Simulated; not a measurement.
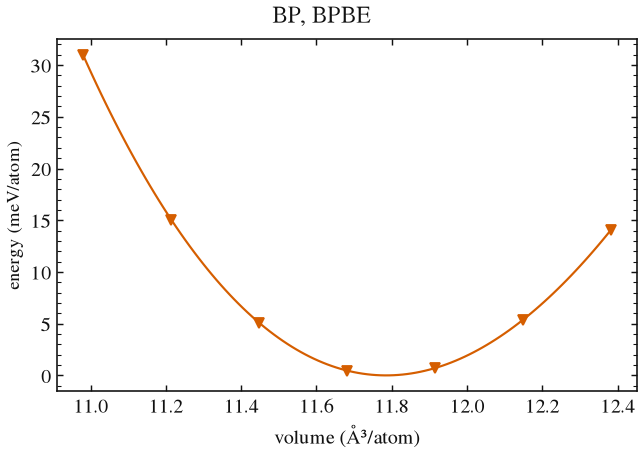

The plot gives the computed energy against volume for BP, space group F-43m (No. 216).

Structure:
```
CELL_PARAMETERS angstrom
0.00000 2.26900 2.26900
2.26900 0.00000 2.26900
2.26900 2.26900 0.00000
ATOMIC_POSITIONS crystal
P 0.75000 0.75000 0.75000
B 0.00000 0.00000 0.00000
```

Method: plane-wave DFT, no spin polarisation; energies at scaled volumes of the given cell, shape and fractions fixed, counted from the fit's minimum, third-order Birch-Murnaghan fit. Level: BPBE.

k mesh 10×10×10; occupations Fermi–Dirac; smearing width 0.05 eV; potentials built-in PAW; wave cutoff 420 eV; density cutoff 1680 eV.

This calculation gives: equilibrium volume 11.79 Å³/atom and bulk modulus 161 GPa.

Now the level changes from BPBE to BLYP. How do these quantities change?

The equilibrium volume rises from 11.79 to 12.13 Å³/atom (+2.9 %) and the bulk modulus falls from 161 to 148 GPa (−8.1 %).

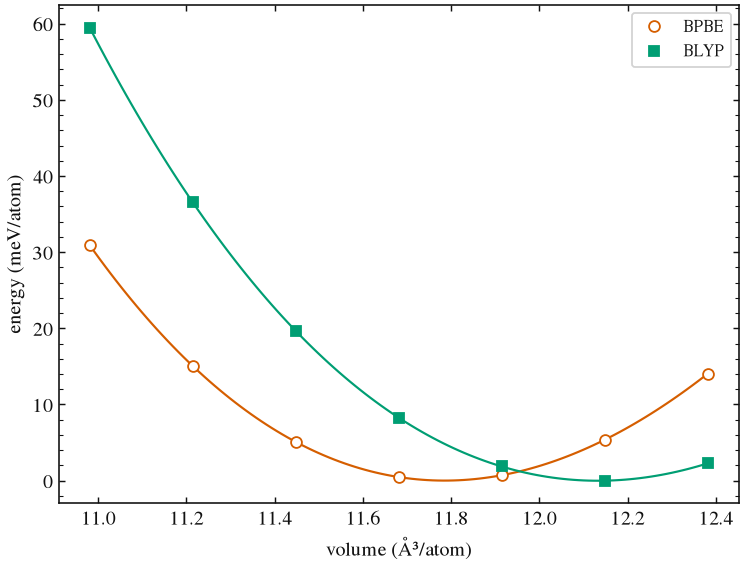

The two results together.

For both, limits of the calculation: the functional was run on potentials made for another functional.

V0 and the bulk modulus come from third-order Birch–Murnaghan fits.

Wall times with 2 atoms in the input: BPBE single point (7 runs), 0.76 to 1 s each; BLYP single point (7 runs), 0.85 to 1.3 s each; BPBE equation of state, 6.6 s; BLYP equation of state, 7.7 s. They ran on 2 threads of Intel Xeon at 2.7 GHz. The times give a sense of scale, and aren't a controlled comparison. The hosts were shared, and the program was a development build.
